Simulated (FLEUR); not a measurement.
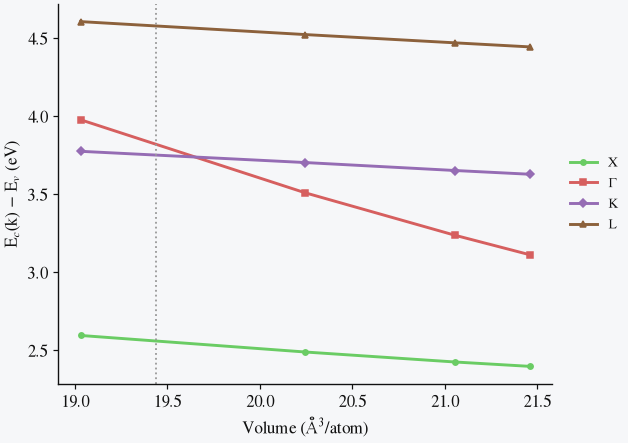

Lowest conduction level at each named k point, counted from the valence-band top at Γ. One run is left out (dotted line).

System: rocksalt MgSe, space group Fm-3m (No. 225), 2 atoms in the primitive cell. The cell is scaled uniformly. Computed with FLEUR MaX-R8.1 (later development tree): r2SCAN, all-electron, no spin polarisation, no spin-orbit coupling, 8×8×8 k mesh, Fermi-Dirac smearing of 0.05 eV.

| volume | X (eV) | Γ (eV) | K (eV) | L (eV) |
| --- | --- | --- | --- | --- |
| 19.03 Å³/atom | 2.60 | 3.98 | 3.78 | 4.61 |
| 20.25 Å³/atom | 2.49 | 3.51 | 3.70 | 4.52 |
| 21.06 Å³/atom | 2.43 | 3.24 | 3.65 | 4.47 |
| 21.46 Å³/atom | 2.40 | 3.11 | 3.63 | 4.45 |

**What does the missing run, at 19.44 Å³/atom, give?**

Fits through the other points against the logarithm of the volume give 2.56 eV at X (a straight line), 3.81 eV at Γ (a parabola), 3.75 eV at K (a straight line) and 4.58 eV at L (a straight line). The run itself gives 2.56, 3.81, 3.75 and 4.58 eV, within 0.01 eV of the estimates.

**Which of these conduction levels is lowest, and does that change?**

The lowest is the one at X, over the whole range, so among these points the gap stays indirect.

**What are the deformation potentials dE/d ln V?**

Straight lines against ln V have slopes of −1.7 eV at X, −7.2 eV at Γ, −1.2 eV at K and −1.3 eV at L.

The meta-GGA is that of a development version, with a GGA for the radial functions and cores and without core tails. Spin-orbit coupling is left out, which matters for Se. LDA, GGA and most meta-GGA functionals understate gaps.

Time and hardware: 5 timed runs behind this (r2SCAN equation of state; inputs of 2 atoms) took 39 to 48 s of wall time each (median 43 s), on one thread of Arm Neoverse V2. Launch command: `inpgen -f crystal.txt -profile fastHighL; fleur_MPI`. The hosts were shared, so the times are rough.
